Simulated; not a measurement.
## Electronic structure of Bi2Te2Se in real space

```cif
data_structure
_symmetry_space_group_name_H-M 'P 1'
_symmetry_Int_Tables_number 1
_cell_length_a 4.2031
_cell_length_b 4.3049
_cell_length_c 10.5560
_cell_angle_alpha 78.606
_cell_angle_beta 78.707
_cell_angle_gamma 62.339
_cell_volume 164.64
loop_
_atom_site_label
_atom_site_type_symbol
_atom_site_fract_x
_atom_site_fract_y
_atom_site_fract_z
_atom_site_occupancy
Bi1 Bi 0.39303 0.40085 0.82044 1
Bi2 Bi 0.60697 0.59915 0.17956 1
Te1 Te 0.78386 0.79995 0.64963 1
Te2 Te 0.21614 0.20005 0.35037 1
Se1 Se 0.00000 0.00000 0.00000 1
```

Space group P-1; a structure from a database of computed crystals, not necessarily the ambient phase; started from the database structure prototype, which need not be the ambient phase; changed on purpose from its base cell (shear xy strain +5.4%).

Computed with an electronic-structure code, DFT, PBE, plane waves, PAW.

Core electrons are frozen (PAW), and the valence fields are smoothed inside the atomic spheres.

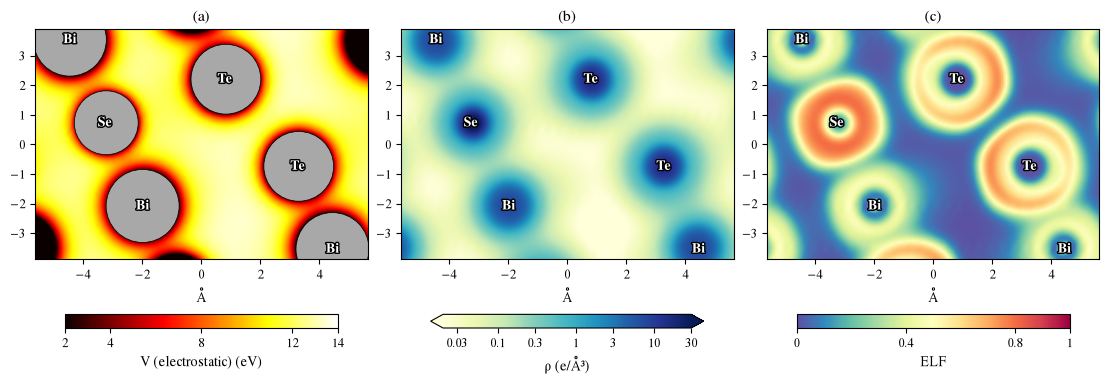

Figure 1. (a) electrostatic potential (local pseudopotential plus Hartree) felt by an electron; (b) valence electron density; (c) ELF on the (11̄0) plane of the conventional cell. Grey discs cover the atomic cores in the potential map.

What does the map show?

Answer.
- Atoms in the plane: Bi, Te and Se.
- Bi–Te (3.02 Å): ρ at the midpoint is about 0.31 e/Å³; the ELF peaks at about 0.65 in the valence shell of Te, 1.3 Å from its nucleus, and drops to about 0.35 between the two atoms.
- Bi–Se (3.07 Å): ρ is about 0.22 e/Å³ halfway; the ELF is about 0.30 at the midpoint.
- Between the atoms the lowest density in this plane is 0.009 e/Å³.
- The features right at Bi lie inside the PAW spheres, where the map follows smoothed inner orbitals and isn't to be read closely.
- Outside the cores the potential energy rises away from the atoms and is highest about 2.9 Å from the nearest atoms; its zero is arbitrary.

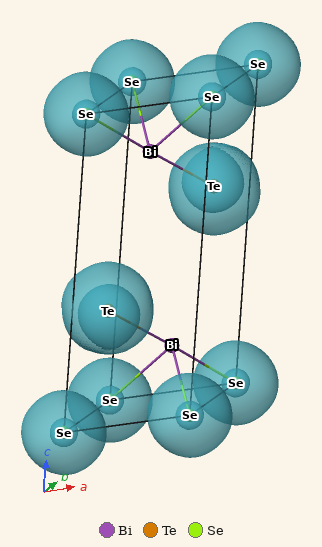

Figure 2. Isosurface of the electron localisation function at 0.55 (cyan), seen slightly off an axis. Core shells and regions of very low density are left out. Sticks mark near contacts.

Identify the bonds, lone pairs and shells in this picture.

Answer. At this value the surface marks out two regions on Te in which the atom's valence shell and bonds are merged and one region wrapped around Se (its valence shell), counted in one cell of 5 atoms. Any copies at cell faces, edges or corners count once.

Cost: the PBE single point behind this (5 atoms in its input) needed 36 s of wall time on 4 threads of Arm Neoverse V2, with a peak memory of 1.3 GiB. Command: `dft run input.yaml --threads 4 --pin off --max-ram 4608MiB --backend cpu --events-out ev --progress --plain --runs-dir out`. The host was shared with other jobs. The program was a development build.
